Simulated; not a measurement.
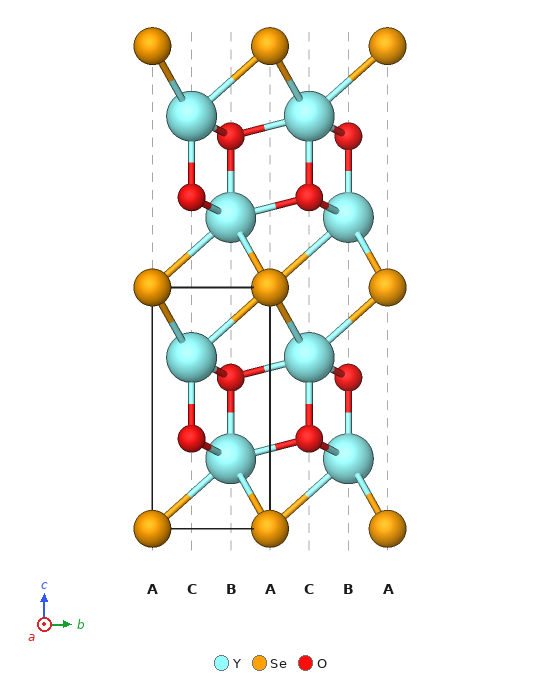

Projection along an edge of the hexagonal mesh, stacking direction c upwards. The dashed lines mark the three columns A (0, 0), B (1/3, 2/3) and C (2/3, 1/3). The sequence starts with the first layer at or above the cell's origin.

Y₂SeO₂: the geometry relaxed with DFT PBE+D3(BJ), scalar-relativistic, plane waves, PAW.

**List the layers of one repeat.**

Se(A) – Y(B) – O(C) – O(B) – Y(C) (five layers in 6.78 Å).

Cost: the PBE+D3(BJ) cell relaxation behind this (5 atoms in its input) needed 42 s (wall time) on one thread (processor not recorded). The program was a development build.
